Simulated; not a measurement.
## Run report: Ba₃Ga₂S₆, field-gradient calculation (part 2 of 2)

Continued. System: Ba₃Ga₂S₆ (22 atoms in the cell). Method: DFT, PBE, plane waves, PAW, no spin polarisation; cutoff 420 eV, 4×3×4 k-mesh, Fermi–Dirac smearing of 0.02 eV. The structure derives from an entry of the Crystallography Open Database. Some settings of this run were made unusual or wrong on purpose.

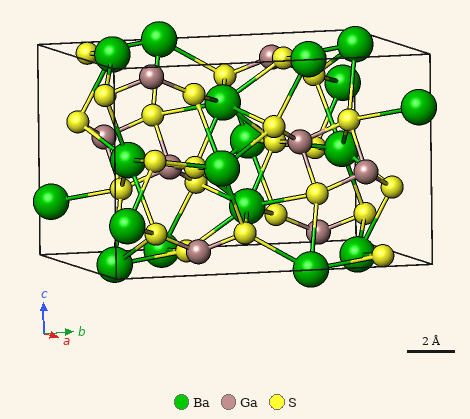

Fig. 1: The input geometry (ball-and-stick view of the cell 2 times as large as that of the calculation, set on its symmetry axes, seen slightly off an axis).

Output, continued
```
  k-point 0: bands = ["-20.5893", "-20.5825", "-20.5656", "-20.5602", "-20.0418", "-20.0301", "-8.1806", "-8.1768", "-8.1017", "-8.0934", "-8.0704", "-8.0679", "-8.0374", "-8.0364", "-8.0344", "-8.0284", "-7.9555", "-7.9554", "-7.9358", "-7.9357", "-7.8716", "-7.8701", "-7.8644", "-7.8641", "-7.8434", "-7.8428", "-6.5630", "-6.5185", "-6.3682", "-6.3638", "-6.3603", "-6.3507", "-6.2828", "-5.9961", "-5.9578", "-5.8770", "-5.8429", "-5.8141", "-5.7719", "-5.7137", "-5.6622", "-5.5562", "-5.5179", "-5.4303", "-5.3436", "-5.3220", "-5.0219", "-4.8276", "-4.8113", "-4.6028", "-4.5898", "-4.3620", "-4.3267", "-4.1809", "-4.0904", "-4.0200", "0.6679", "0.7726", "0.8350", "1.2186", "2.7078", "2.7677", "2.7984", "3.1094", "3.1510", "3.2549", "3.5602", "3.7433", "3.9665", "4.1296", "4.1351", "4.2745", "4.5058", "4.5262", "4.6830", "4.6864", "4.6977", "4.8106", "4.8330", "4.9073", "4.9587", "5.0735", "5.0770", "5.1073", "5.3181", "5.4317", "5.4388", "5.5677", "5.6468", "5.6986", "5.7407", "6.0835", "8.7439", "8.9401", "9.1979", "9.4028", "9.6898", "9.8426", "9.8884", "10.0395", "10.1146", "10.2117", "10.3826", "10.5660", "10.7957", "10.8170", "10.8354", "11.1877", "11.2219", "11.4215", "11.4672", "11.5193", "11.5387", "11.7011"]
  k-point 1: bands = ["-20.5883", "-20.5836", "-20.5648", "-20.5609", "-20.0401", "-20.0318", "-8.1797", "-8.1771", "-8.1001", "-8.0941", "-8.0701", "-8.0684", "-8.0379", "-8.0370", "-8.0327", "-8.0288", "-7.9554", "-7.9554", "-7.9359", "-7.9358", "-7.8714", "-7.8703", "-7.8643", "-7.8641", "-7.8433", "-7.8429", "-6.6086", "-6.5493", "-6.3831", "-6.3725", "-6.3446", "-6.3071", "-6.2136", "-6.0195", "-5.9614", "-5.9135", "-5.8745", "-5.7636", "-5.7017", "-5.6947", "-5.6517", "-5.6037", "-5.5262", "-5.4657", "-5.3330", "-5.3103", "-4.9821", "-4.8476", "-4.8228", "-4.6080", "-4.5287", "-4.4549", "-4.3083", "-4.1703", "-4.0951", "-4.0477", "0.6911", "0.7617", "0.8997", "1.1648", "2.7369", "2.7969", "2.8482", "2.9995", "3.0945", "3.2513", "3.6828", "3.7567", "3.8637", "4.0589", "4.1574", "4.3233", "4.4416", "4.5245", "4.6378", "4.6406", "4.7388", "4.7870", "4.8603", "4.9396", "5.0092", "5.0735", "5.2414", "5.2811", "5.3103", "5.3929", "5.4966", "5.5464", "5.6022", "5.6676", "5.7036", "5.8409", "8.8838", "9.1156", "9.3420", "9.4216", "9.7538", "9.8499", "9.8981", "10.1296", "10.1718", "10.2823", "10.2987", "10.4765", "10.7384", "10.7797", "10.8735", "11.0638", "11.1405", "11.2115", "11.2230", "11.4914", "11.5244", "11.5594"]
  k-point 2: bands = ["-20.5859", "-20.5859", "-20.5629", "-20.5629", "-20.0360", "-20.0360", "-8.1781", "-8.1780", "-8.0966", "-8.0966", "-8.0694", "-8.0693", "-8.0380", "-8.0380", "-8.0303", "-8.0302", "-7.9554", "-7.9553", "-7.9359", "-7.9358", "-7.8709", "-7.8708", "-7.8642", "-7.8641", "-7.8432", "-7.8431", "-6.6109", "-6.6109", "-6.3785", "-6.3785", "-6.3166", "-6.3166", "-6.1063", "-6.1063", "-5.8976", "-5.8976", "-5.8457", "-5.8457", "-5.6803", "-5.6803", "-5.6338", "-5.6338", "-5.5079", "-5.5079", "-5.3124", "-5.3124", "-4.9352", "-4.9352", "-4.6653", "-4.6653", "-4.5459", "-4.5459", "-4.2055", "-4.2055", "-4.0987", "-4.0987", "0.7345", "0.7345", "1.0366", "1.0366", "2.8047", "2.8047", "2.8865", "2.8865", "3.1526", "3.1526", "3.7791", "3.7791", "3.8660", "3.8660", "4.2702", "4.2702", "4.4411", "4.4411", "4.6318", "4.6318", "4.7756", "4.7756", "5.0258", "5.0258", "5.1290", "5.1290", "5.1984", "5.1984", "5.3890", "5.3890", "5.4563", "5.4563", "5.6446", "5.6446", "5.6705", "5.6705", "9.1442", "9.1442", "9.4049", "9.4049", "9.9514", "9.9514", "10.0289", "10.0289", "10.2739", "10.2739", "10.4819", "10.4819", "10.7094", "10.7094", "10.8450", "10.8450", "10.9336", "10.9336", "11.2339", "11.2339", "11.3632", "11.3632"]
  k-point 25: bands = ["-20.5812", "-20.5760", "-20.5730", "-20.5675", "-20.0401", "-20.0318", "-8.1794", "-8.1782", "-8.0984", "-8.0965", "-8.0702", "-8.0660", "-8.0381", "-8.0367", "-8.0346", "-8.0335", "-7.9552", "-7.9543", "-7.9357", "-7.9351", "-7.8716", "-7.8704", "-7.8649", "-7.8639", "-7.8446", "-7.8431", "-6.7735", "-6.6929", "-6.3765", "-6.3478", "-6.2117", "-6.1661", "-6.1196", "-6.0199", "-5.9688", "-5.9286", "-5.8071", "-5.7845", "-5.7513", "-5.7258", "-5.6668", "-5.5165", "-5.5022", "-5.4104", "-5.3287", "-5.2970", "-4.8888", "-4.8554", "-4.6816", "-4.6040", "-4.5129", "-4.5057", "-4.4849", "-4.2785", "-4.2209", "-4.1288", "0.6441", "0.8107", "1.0172", "1.0425", "2.8174", "2.9404", "2.9928", "3.0442", "3.1404", "3.2856", "3.6133", "3.7661", "3.9194", "4.1016", "4.1783", "4.2162", "4.3394", "4.3983", "4.4165", "4.6477", "4.7124", "4.7748", "4.8761", "4.9732", "5.0307", "5.1049", "5.2174", "5.2932", "5.3414", "5.4033", "5.4703", "5.5249", "5.5809", "5.6447", "5.7485", "5.8694", "9.1484", "9.2208", "9.4514", "9.6234", "9.6618", "9.7752", "9.8811", "10.2294", "10.3128", "10.4215", "10.4835", "10.5856", "10.7138", "10.8117", "10.8413", "10.9346", "11.0498", "11.1374", "11.2204", "11.2839", "11.4266", "11.4440"]
--- Löwdin populations: 22 sites ---
  site symbol       q [e]
     0     Ba      8.3086
     1     Ba      8.3085
     2     Ba      8.3086
     3     Ba      8.3085
     4     Ba      8.2865
     5     Ba      8.2865
     6     Ga     12.8492
     7     Ga     12.8492
     8     Ga     12.8492
     9     Ga     12.8492
    10      S      6.8397
    11      S      6.8397
    12      S      6.8397
    13      S      6.8397
    14      S      6.8161
    15      S      6.8161
    16      S      6.8161
    17      S      6.8161
    18      S      6.5625
    19      S      6.5625
    20      S      6.5625
    21      S      6.5625
  spilling = 0.010450 (of n_electrons = 184.000000)
```

File populations.tsv
```
# site	symbol	l	j	q
# orbitals = lowdin
# n_electrons = 184.000000
# spilling = 0.010450
0	Ba	0_5S	-	1.968899
0	Ba	0_6S	-	0.365994
0	Ba	1_5P	-	5.973665
1	Ba	0_5S	-	1.968902
1	Ba	0_6S	-	0.365983
1	Ba	1_5P	-	5.973664
2	Ba	0_5S	-	1.968899
2	Ba	0_6S	-	0.365994
2	Ba	1_5P	-	5.973665
3	Ba	0_5S	-	1.968902
3	Ba	0_6S	-	0.365983
3	Ba	1_5P	-	5.973664
4	Ba	0_5S	-	1.959692
4	Ba	0_6S	-	0.355564
4	Ba	1_5P	-	5.971293
5	Ba	0_5S	-	1.959692
5	Ba	0_6S	-	0.355564
5	Ba	1_5P	-	5.971293
6	Ga	0_4S	-	1.020195
6	Ga	1_4P	-	1.839610
6	Ga	2_3D	-	9.989404
7	Ga	0_4S	-	1.020191
7	Ga	1_4P	-	1.839610
7	Ga	2_3D	-	9.989404
8	Ga	0_4S	-	1.020195
8	Ga	1_4P	-	1.839610
8	Ga	2_3D	-	9.989404
9	Ga	0_4S	-	1.020191
9	Ga	1_4P	-	1.839610
9	Ga	2_3D	-	9.989404
10	S	0_3S	-	1.741643
10	S	1_3P	-	5.098017
11	S	0_3S	-	1.741644
11	S	1_3P	-	5.098016
12	S	0_3S	-	1.741643
12	S	1_3P	-	5.098017
13	S	0_3S	-	1.741644
13	S	1_3P	-	5.098016
14	S	0_3S	-	1.754034
14	S	1_3P	-	5.062048
15	S	0_3S	-	1.754036
15	S	1_3P	-	5.062047
16	S	0_3S	-	1.754034
16	S	1_3P	-	5.062048
17	S	0_3S	-	1.754036
17	S	1_3P	-	5.062047
18	S	0_3S	-	1.708200
18	S	1_3P	-	4.854305
19	S	0_3S	-	1.708201
19	S	1_3P	-	4.854307
20	S	0_3S	-	1.708200
20	S	1_3P	-	4.854305
21	S	0_3S	-	1.708201
21	S	1_3P	-	4.854307
```

This output came from the following input.

Input file
```yaml
crystal:
  lattice:
    - [4.5445, -7.2385, 0.0]
    - [4.5445, 7.2385, 0.0]
    - [-0.2851512344, 0.0, 9.0234955961]
  atoms:
    - { symbol: Ba, position: [0.5428, 0.2652, 0.4901] }
    - { symbol: Ba, position: [0.7348, 0.4572, 0.0099] }
    - { symbol: Ba, position: [0.4572, 0.7348, 0.5099] }
    - { symbol: Ba, position: [0.2652, 0.5428, 0.9901] }
    - { symbol: Ba, position: [0.9631, 0.0369, 0.25] }
    - { symbol: Ba, position: [0.0369, 0.9631, 0.75] }
    - { symbol: Ga, position: [0.6552, 0.9808, 0.9303] }
    - { symbol: Ga, position: [0.0192, 0.3448, 0.5697] }
    - { symbol: Ga, position: [0.3448, 0.0192, 0.0697] }
    - { symbol: Ga, position: [0.9808, 0.6552, 0.4303] }
    - { symbol: S, position: [0.9205, 0.2033, 0.956] }
    - { symbol: S, position: [0.7967, 0.0795, 0.544] }
    - { symbol: S, position: [0.0795, 0.7967, 0.044] }
    - { symbol: S, position: [0.2033, 0.9205, 0.456] }
    - { symbol: S, position: [0.367, 0.2718, 0.1662] }
    - { symbol: S, position: [0.7282, 0.633, 0.3338] }
    - { symbol: S, position: [0.633, 0.7282, 0.8338] }
    - { symbol: S, position: [0.2718, 0.367, 0.6662] }
    - { symbol: S, position: [0.9198, 0.5338, 0.6689] }
    - { symbol: S, position: [0.4662, 0.0802, 0.8311] }
    - { symbol: S, position: [0.0802, 0.4662, 0.3311] }
    - { symbol: S, position: [0.5338, 0.9198, 0.1689] }
kpoints:
  mp_grid: { grid: [4, 3, 4] }
scf:
  occupations: { method: fermi_dirac, width: 0.02 }
  max_iter: 50
hamiltonian:
  xc: pbe
  pseudopotentials: { kind: paw }
output:
  forces: true
  stress: true
  populations: true
  efg:
    quadrupole_moments_barn: { Ba: 0.236, Ga: 0.107, S: -0.0694 }
    contact_densities: true
```

Command:
```bash
dft run input.yaml --threads 1 --pin off --max-ram 3072MiB --backend cpu --events-out ev --progress --plain --runs-dir out
```

What the run reported

```tsv
quantity	value
outcome	converged
space group (tolerance 0.01 Å)	C2/c (15)
electrons treated	184
free energy	−61688.0970 eV
Fermi energy	7.415 eV
gap on the k-point mesh	2.66 eV
pressure	1.24 GPa
field gradient V_zz (10²¹ V/m²)	Ba 6.90, Ba 6.90, Ba 6.90, Ba 6.90, Ba 8.04, Ba 8.04, Ga 5.57, Ga 5.57 (the first 8 of 22 sites)
largest force (length of the vector)	0.195 eV/Å
hardware	1 thread of Arm Neoverse V2, 24 GiB of memory available, shared host
wall time	2.8 min
peak memory	1.6 GiB
```

Remarks

A setting was made wrong on purpose: a mesh that breaks the symmetry (`kpoints.mp_grid.grid`). It hardly changed the energy here: the run converged to that of the sound run within 1 meV per atom. Warnings of the run: the field gradients leave out spin–orbit coupling; the k-point mesh lowers the symmetry that the run can use.
